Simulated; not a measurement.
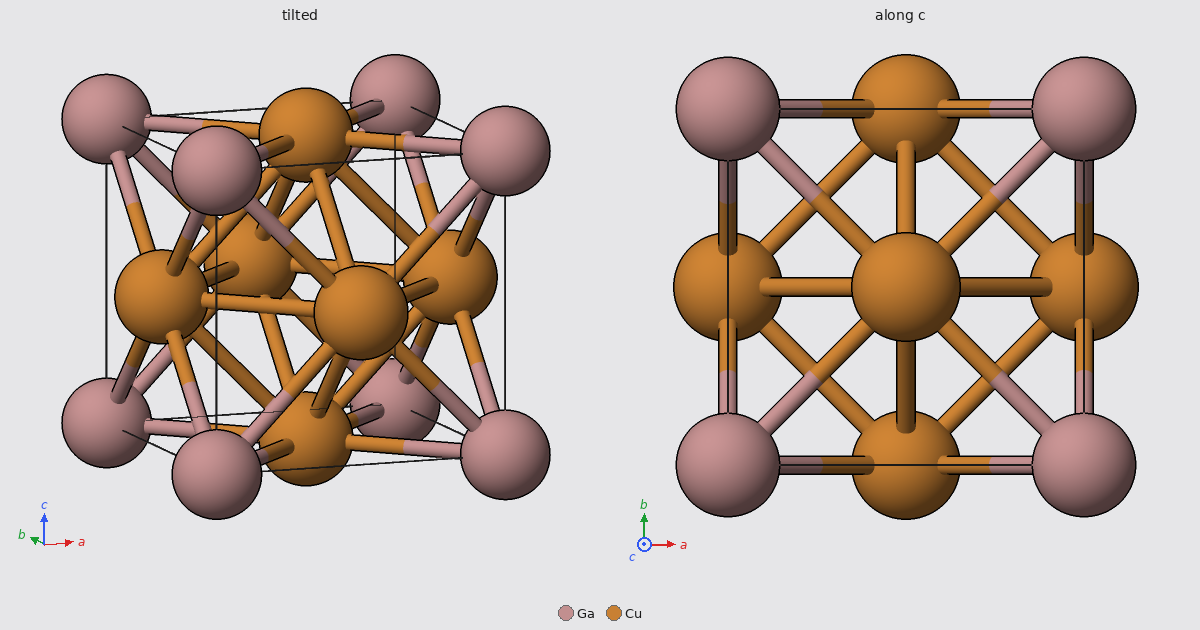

View slightly off an axis and along the c axis, drawn as a ball-and-stick model. One conventional unit cell is framed, with atoms on its boundary repeated. Cell: a = 3.65 Å, b = 3.65 Å, c = 3.65 Å, α = 90.00°, β = 90.00°, γ = 90.00°.

Its origin is a structure listed in the Materials Project. Earlier steps of the study may have refined or changed the cell and positions. It was the input of a calculation with the program.

> Characterise what is shown.

The stoichiometry is GaCu3. The atoms follow space group Pm-3m (No. 221); the Bravais lattice is primitive cubic. Structure type: Cu₃Au (L1₂) type. With Z = 1, the cell contains 1 Ga, 3 Cu. The coordination shell of Ga holds twelve Cu in a cuboctahedral arrangement at about 2.6 Å. The Cu atoms are each bonded to eight Cu and four Ga in a cuboctahedral arrangement (about 2.6 Å to Cu, 2.6 Å to Ga). The bonds build a three-dimensional framework.

Method used: DFT r2SCAN, scalar-relativistic, plane waves, PAW. It ran with a kinetic-energy cutoff of 500 eV, 12×12×12 k-points, Gaussian smearing of 0.1 eV, no spin polarisation.

> What is the band gap, if any?

A metal: bands cross the Fermi level.

> What net charge does each kind of atom have (Bader)?

Ga +0.25 e; Cu -0.08 e.

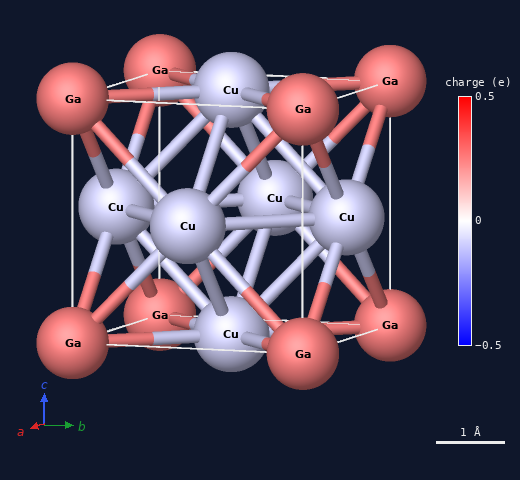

The atoms coloured by those charges. The run's cell of 4 atoms is drawn.

> Has the structure come to rest?

Yes. All forces vanish to within 0.01 eV/Å. The pressure is 0.0 GPa, close to zero.

Timing: the r2SCAN single point behind this (4 atoms in its input) took 1.7 min of wall time on one thread of Intel Xeon Platinum 8488C (Sapphire Rapids). The command was `dft run input.yaml --threads 1 --pin off --max-ram 2560MiB --backend cpu --events-out ev --progress --plain --runs-dir out`. The host was shared, and the program was a development build.
